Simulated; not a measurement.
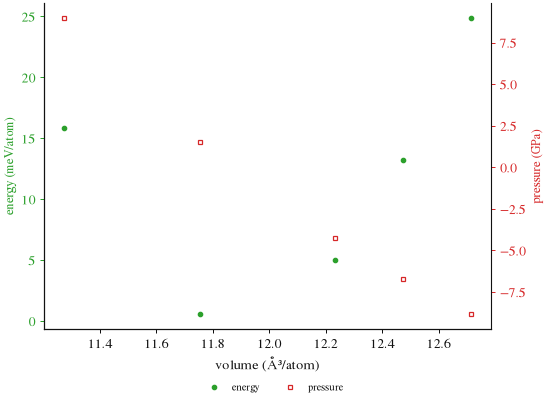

The plot gives the computed energy and pressure against volume for Cu, space group Cmcm (No. 63).

Cell as given: a = 4.159 Å, b = 4.159 Å, c = 2.475 Å, α = 90.00°, β = 90.00°, γ = 145.93°; 2 atoms.

Calculation: plane-wave DFT, no spin polarisation; energies at scaled volumes of the given cell, shape and fractions fixed, counted from the fit's minimum, third-order Birch-Murnaghan fit. Level: PBEsol.

| setting | value |
| --- | --- |
| k mesh | 11×11×11 |
| occupations | Fermi–Dirac |
| smearing width | 0.05 eV |
| potentials | built-in PAW |
| wave cutoff | 420 eV |
| density cutoff | 1680 eV |

The points at volume 11.51 Å³/atom and 11.99 Å³/atom are left out of the plot. What values does the calculation give there?

| volume (Å³/atom) | energy (meV/atom) | pressure (GPa) |
| --- | --- | --- |
| 11.51 | 5.44 | 5.04 |
| 11.99 | 0.59 | −1.53 |

Caveats: the atomic fractions, and in a volume scan the shape, are frozen while scaling, which makes layered, chain and framework solids too stiff.

Run time: the PBEsol equation of state behind this (2 atoms in its input) took 68 s of wall time on 2 threads of AMD EPYC (Zen 3). The host was shared, and the program was a development build.
